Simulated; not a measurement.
## Run report: Fe₁₃Co₃, single-point calculation (part 2 of 2)

The same run, continued: Fe₁₃Co₃ (16 atoms in the cell); DFT r2SCAN, scalar-relativistic, plane waves, PAW, spin-polarised; cutoff 500 eV, 4×4×4 k-mesh, Gaussian smearing of 0.1 eV, collinear spins. The structure derives from a Materials Project entry.

Output, continued:
```
  k-point 0 ↑: bands = ["-82.1743", "-82.1132", "-82.1096", "-74.2252", "-74.2133", "-74.2133", "-74.2133", "-74.2085", "-74.2085", "-74.2085", "-74.2038", "-73.9683", "-73.9473", "-73.9439", "-73.7352", "-73.7330", "-43.9825", "-43.9825", "-43.9527", "-43.9473", "-43.9090", "-43.9090", "-43.9086", "-43.9000", "-43.9000", "-39.0233", "-39.0204", "-39.0114", "-39.0114", "-38.9843", "-38.9843", "-38.9797", "-38.9797", "-38.9658", "-38.9569", "-38.9511", "-38.9199", "-38.9033", "-38.8987", "-38.8952",
      "-38.8952", "-38.8622", "-38.8585", "-38.8585", "-38.8501", "-38.8189", "-38.8189", "-38.7976", "-38.7926", "-38.6403", "-38.6403", "-38.6376", "-38.6164", "-38.6164", "-38.6155", "-38.5949", "-38.5949", "-38.5839", "-38.4242", "-38.4242", "-38.4034", "-38.4034", "-38.3983", "-38.3734", "9.2628", "12.4453", "12.4696", "12.5316", "12.5591", "12.5835", "12.5836", "12.5863", "12.5863", "12.9560", "12.9565", "12.9565", "12.9594", "13.0249", "13.0605", "13.8670",
      "13.9155", "13.9155", "13.9340", "13.9340", "13.9829", "14.0591", "14.0591", "14.0605", "14.2343", "14.2343", "14.2346", "14.2460", "14.2547", "14.2607", "14.2607", "14.3096", "14.4370", "14.9285", "14.9455", "14.9455", "15.2375", "15.2885", "15.2885", "15.3211", "15.3211", "15.3530", "15.3775", "15.4409", "15.4409", "15.5204", "15.5204", "15.6101", "15.7967", "15.8261", "15.9200", "15.9232", "15.9904", "15.9943", "16.0623", "16.0991",
      "16.1012", "16.1012", "16.1965", "16.1976", "16.1976", "16.2009", "16.2297", "16.2320", "16.2320", "16.2352", "16.2358", "16.2731", "16.3093", "16.3407", "16.3467", "16.4733", "17.1799", "17.1799", "17.2316", "17.3747", "17.4625", "17.5267", "17.5267", "17.5316", "17.5316", "17.5347", "17.5420", "17.5814", "17.6046", "17.6046", "17.6863", "18.3748", "18.4407", "18.4407", "18.4933", "18.4933", "18.5631", "24.6888", "24.9081", "24.9694",
      "24.9724", "24.9724", "25.0598", "26.4760", "26.4771", "26.4771", "26.4870", "26.4878", "26.4878", "27.9665", "27.9665", "27.9768", "28.4603", "28.7558", "33.6244", "33.6298", "34.8690", "35.0136", "35.0136", "35.0651", "35.1369", "35.1369", "35.1521", "35.1521", "35.2130", "35.2130", "35.2808", "35.3027", "35.5130", "35.5938", "35.7069", "35.7100"]
  k-point 1 ↑: bands = ["-82.1743", "-82.1129", "-82.1099", "-74.2236", "-74.2150", "-74.2126", "-74.2126", "-74.2092", "-74.2092", "-74.2078", "-74.2045", "-73.9683", "-73.9473", "-73.9438", "-73.7352", "-73.7330", "-43.9825", "-43.9825", "-43.9488", "-43.9463", "-43.9135", "-43.9087", "-43.9087", "-43.9003", "-43.9003", "-39.0278", "-39.0153", "-39.0081", "-39.0081", "-38.9886", "-38.9886", "-38.9642", "-38.9642", "-38.9630", "-38.9527", "-38.9451", "-38.9234", "-38.9001", "-38.8924", "-38.8874",
      "-38.8874", "-38.8773", "-38.8773", "-38.8764", "-38.8577", "-38.8325", "-38.8325", "-38.7969", "-38.7933", "-38.6369", "-38.6369", "-38.6351", "-38.6146", "-38.6124", "-38.6124", "-38.5890", "-38.5890", "-38.5813", "-38.4253", "-38.4253", "-38.4054", "-38.4054", "-38.4022", "-38.3737", "9.5913", "11.8492", "12.5610", "12.6383", "12.6423", "12.6820", "12.6820", "12.6827", "12.7477", "12.7979", "13.0100", "13.0189", "13.0189", "13.0773", "13.2842", "13.6135",
      "13.8025", "13.8861", "13.8861", "13.9387", "13.9387", "13.9678", "14.0019", "14.0538", "14.0538", "14.1212", "14.1792", "14.2398", "14.2398", "14.4509", "14.6473", "14.6473", "14.9167", "14.9168", "14.9168", "14.9377", "14.9608", "14.9608", "15.0119", "15.0960", "15.1065", "15.1065", "15.4565", "15.5172", "15.5337", "15.6176", "15.6349", "15.6349", "15.6936", "15.6936", "15.7531", "15.8848", "15.8848", "15.8999", "15.9173", "15.9793",
      "16.0879", "16.0879", "16.1567", "16.1942", "16.1994", "16.2094", "16.2230", "16.2359", "16.2900", "16.2982", "16.3298", "16.3509", "16.4697", "16.4697", "16.5380", "16.5509", "16.5509", "16.5771", "16.6827", "17.0477", "17.0477", "17.1363", "17.2582", "17.3986", "17.3986", "17.5515", "17.6142", "17.6568", "17.6638", "17.6638", "18.2208", "18.3299", "18.3299", "18.3972", "19.6114", "19.7901", "19.7901", "24.0013", "24.0013", "24.9432",
      "25.0349", "25.7609", "25.8080", "25.8691", "25.9303", "26.0198", "26.0198", "26.1179", "28.5499", "28.5499", "29.1739", "29.1739", "29.9696", "30.2123", "31.6402", "31.9294", "31.9294", "32.0308", "32.4190", "32.4190", "33.7281", "34.6729", "34.8840", "34.8840", "34.9610", "35.3462", "35.3462", "35.3619", "35.5623", "36.1047", "36.4134", "36.4866"]
  k-point 2 ↑: bands = ["-82.1743", "-82.1126", "-82.1102", "-74.2204", "-74.2182", "-74.2112", "-74.2112", "-74.2106", "-74.2106", "-74.2065", "-74.2059", "-73.9683", "-73.9473", "-73.9438", "-73.7352", "-73.7330", "-43.9824", "-43.9824", "-43.9477", "-43.9403", "-43.9206", "-43.9085", "-43.9085", "-43.9005", "-43.9005", "-39.0301", "-39.0124", "-39.0039", "-39.0039", "-38.9923", "-38.9923", "-38.9580", "-38.9564", "-38.9394", "-38.9394", "-38.9262", "-38.9234", "-38.9075", "-38.9075", "-38.9003",
      "-38.8977", "-38.8783", "-38.8731", "-38.8704", "-38.8704", "-38.8541", "-38.8541", "-38.7954", "-38.7948", "-38.6345", "-38.6345", "-38.6329", "-38.6131", "-38.6082", "-38.6082", "-38.5830", "-38.5830", "-38.5788", "-38.4265", "-38.4265", "-38.4075", "-38.4075", "-38.4062", "-38.3740", "10.4922", "10.5582", "12.7962", "12.8595", "12.8653", "12.8913", "12.8913", "12.9209", "12.9258", "12.9258", "12.9968", "13.0197", "13.0291", "13.1010", "13.2314", "13.2402",
      "13.3487", "13.3548", "13.8467", "13.8467", "13.9059", "13.9059", "14.3255", "14.4081", "14.4081", "14.4208", "14.4208", "14.4217", "14.5082", "14.5210", "14.5507", "14.7089", "14.7188", "14.7188", "14.7819", "14.7819", "14.9530", "14.9586", "14.9586", "14.9973", "14.9973", "15.0338", "15.2284", "15.2770", "15.3978", "15.3978", "15.4351", "15.4351", "15.4504", "15.4875", "15.7183", "15.8440", "15.8978", "15.8978", "15.9028", "15.9256",
      "15.9450", "15.9450", "15.9519", "16.1378", "16.1841", "16.2105", "16.2123", "16.2297", "16.2736", "16.3309", "16.3704", "16.4574", "16.4587", "16.4587", "16.5045", "16.5045", "16.8243", "16.8437", "16.9488", "16.9548", "17.0088", "17.0088", "17.0760", "17.0760", "17.0940", "17.2227", "17.8694", "17.9521", "17.9553", "17.9752", "17.9752", "18.0098", "18.0098", "18.0504", "21.7228", "21.7228", "21.7912", "21.7912", "22.5188", "22.6799",
      "25.1910", "25.2314", "25.2782", "25.3017", "28.2949", "28.3231", "28.5106", "28.5106", "28.6417", "28.6541", "28.6541", "28.7380", "30.0984", "30.0984", "30.1852", "30.1852", "31.9659", "31.9659", "32.0852", "32.0852", "32.7879", "32.8838", "32.9207", "33.2576", "34.0360", "34.0821", "36.0220", "36.0354", "36.0750", "36.0750", "36.1720", "36.1866"]
  k-point 17 ↓: bands = ["-78.9480", "-78.9321", "-78.9246", "-69.8319", "-69.8319", "-69.8315", "-69.8315", "-69.8308", "-69.8281", "-69.8274", "-69.8270", "-69.6954", "-69.6946", "-69.6946", "-69.6305", "-69.6305", "-40.8021", "-40.8021", "-40.8019", "-40.7972", "-40.7957", "-40.7890", "-40.7890", "-40.7791", "-40.7791", "-34.6545", "-34.6486", "-34.6482", "-34.6445", "-34.6422", "-34.6422", "-34.6419", "-34.6415", "-34.6415", "-34.6341", "-34.6307", "-34.6289", "-34.6229", "-34.6229", "-34.6204",
      "-34.5649", "-34.5632", "-34.5613", "-34.5613", "-34.5600", "-34.5600", "-34.5580", "-34.5580", "-34.5579", "-34.3701", "-34.3692", "-34.3608", "-34.3576", "-34.3576", "-34.3500", "-34.3491", "-34.3491", "-34.3417", "-34.3213", "-34.3197", "-34.3002", "-34.2984", "-34.2953", "-34.2953", "12.1060", "12.1342", "12.1638", "12.3342", "12.3342", "12.3554", "12.3554", "12.3775", "15.9747", "16.0269", "16.0527", "16.0527", "16.0881", "16.0881", "16.0895", "16.0908",
      "16.1158", "16.1364", "16.1466", "16.1747", "16.1747", "16.2876", "16.2876", "16.3472", "16.4340", "16.4428", "16.4910", "16.4910", "16.5311", "16.5311", "16.6266", "16.6788", "16.6788", "16.9354", "16.9937", "17.0330", "17.0330", "17.0907", "17.0971", "17.0991", "17.1162", "17.1408", "17.1408", "17.1506", "17.1625", "17.1625", "17.1801", "17.1817", "19.8363", "19.8413", "19.8563", "19.9078", "19.9078", "19.9081", "19.9202", "19.9208",
      "19.9351", "19.9351", "19.9761", "19.9761", "20.0103", "20.0337", "20.0445", "20.4546", "20.4576", "20.4576", "20.4788", "20.4864", "20.5511", "20.5511", "20.5611", "20.5643", "20.6225", "20.6283", "20.6301", "20.6301", "20.6349", "20.6349", "20.6586", "20.6864", "20.6864", "20.7295", "20.7295", "20.7335", "20.7505", "20.7505", "20.7709", "20.8005", "26.0179", "26.2009", "26.2018", "26.2018", "26.2213", "26.2275", "26.2275", "26.2979",
      "26.3428", "26.3535", "26.3911", "26.4713", "26.4713", "26.5059", "26.5059", "26.5986", "28.3589", "28.4040", "28.4699", "28.7707", "28.7707", "28.8460", "28.8460", "28.8891", "34.6968", "34.6968", "34.7201", "34.7493", "34.7493", "34.7627", "34.8125", "34.8754", "34.9658", "34.9658", "34.9895", "35.0005", "35.0125", "35.0125", "35.0245", "35.0650"]
--- Löwdin populations: 16 sites ---
  site symbol       q [e]    m [muB]
     0     Fe     15.7603     2.7644
     1     Fe     15.7253     2.8504
     2     Fe     15.7253     2.8504
     3     Fe     15.7253     2.8504
     4     Fe     15.7253     2.8504
     5     Fe     15.7516     2.7767
     6     Fe     15.7253     2.8504
     7     Fe     15.7253     2.8504
     8     Fe     15.7253     2.8504
     9     Fe     15.7603     2.7644
    10     Fe     15.7980     2.6697
    11     Fe     15.7253     2.8504
    12     Fe     15.7980     2.6697
    13     Co     16.7158     1.8828
    14     Co     16.7322     1.8603
    15     Co     16.7361     1.8546
  spilling = 0.016005 (of n_electrons = 259.000000)
```

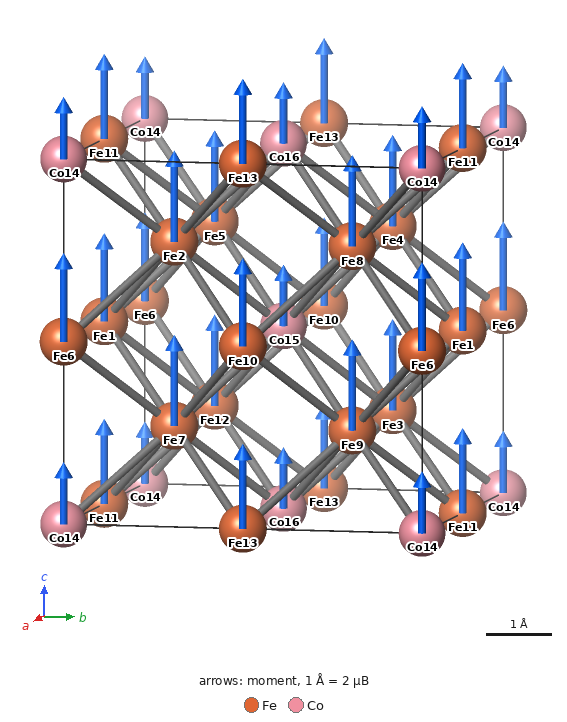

*Magnetic moments of the sites as blue arrows (ball-and-stick view of the cell of the calculation, seen slightly off an axis; atoms are numbered from 1 in the order of the input); small moments hardly show. The run is collinear, so the axis drawn is arbitrary.*

Site moments: Fe2, Fe3, Fe4, Fe5, Fe7, Fe8 and 2 more (2.84 μB); Fe6 (2.77 μB); Fe1, Fe10 (2.75 μB); Fe11, Fe13 (2.65 μB); Co14 (1.94 μB); Co15, Co16 (1.91 μB). They are counted near the atoms and needn't add up to the moment of the cell.

The run was set up as follows.

Input:
```yaml
crystal:
  lattice:
    - [5.692663685, 0.0, 0.0]
    - [0.0, 5.692663685, 0.0]
    - [0.0, 0.0, 5.69106878]
  atoms:
    - { symbol: Fe, position: [0.5, 0.0, 0.5], spin: 4.0 }
    - { symbol: Fe, position: [0.74829272, 0.25170728, 0.75230013], spin: 4.0 }
    - { symbol: Fe, position: [0.25170728, 0.74829272, 0.24769987], spin: 4.0 }
    - { symbol: Fe, position: [0.25170728, 0.74829272, 0.75230013], spin: 4.0 }
    - { symbol: Fe, position: [0.25170728, 0.25170728, 0.75230013], spin: 4.0 }
    - { symbol: Fe, position: [0.0, 0.0, 0.5], spin: 4.0 }
    - { symbol: Fe, position: [0.74829272, 0.25170728, 0.24769987], spin: 4.0 }
    - { symbol: Fe, position: [0.74829272, 0.74829272, 0.75230013], spin: 4.0 }
    - { symbol: Fe, position: [0.74829272, 0.74829272, 0.24769987], spin: 4.0 }
    - { symbol: Fe, position: [0.0, 0.5, 0.5], spin: 4.0 }
    - { symbol: Fe, position: [0.5, 0.0, 0.0], spin: 4.0 }
    - { symbol: Fe, position: [0.25170728, 0.25170728, 0.24769987], spin: 4.0 }
    - { symbol: Fe, position: [0.0, 0.5, 0.0], spin: 4.0 }
    - { symbol: Co, position: [0.0, 0.0, 0.0], spin: 3.0 }
    - { symbol: Co, position: [0.5, 0.5, 0.5], spin: 3.0 }
    - { symbol: Co, position: [0.5, 0.5, 0.0], spin: 3.0 }
basis:
  ecutwfc: 500
kpoints:
  mp_grid: { grid: [4, 4, 4] }
hamiltonian:
  xc: r2scan
scf:
  occupations: { method: gaussian, width: 0.1 }
  lower_state_search: "off"
output:
  forces: true
  stress: true
  eigenvalues: true
  populations: true
magnetization:
  spin_polarized: true
```

Launch command:
```bash
dft run input.yaml --threads 4 --pin off --max-ram 10240MiB --backend cpu --events-out ev --progress --plain --runs-dir out
```

Summary:

| quantity | value |
| --- | --- |
| outcome | converged |
| space group (tolerance 0.01 Å) | P4/mmm (123) |
| electrons treated | 259 |
| free energy | −73712.7098 eV |
| Fermi energy | 18.064 eV |
| gap on the k-point mesh | none (metallic) |
| net moment of the cell | 39.68 μB |
| integrated absolute moment | 44.82 μB |
| pressure | −0.04 GPa |
| largest force (length of the vector) | 0.051 eV/Å |
| hardware | 4 threads of Oxide Virtual Turin-like (Zen 5), 32 GiB of memory available, shared host |
| wall time | 90 s (CPU time 5.3 min) |
| peak memory | 2.2 GiB |

Notes:

The electronic state found may not be the lowest one. The program warns: no lower state was ruled out.
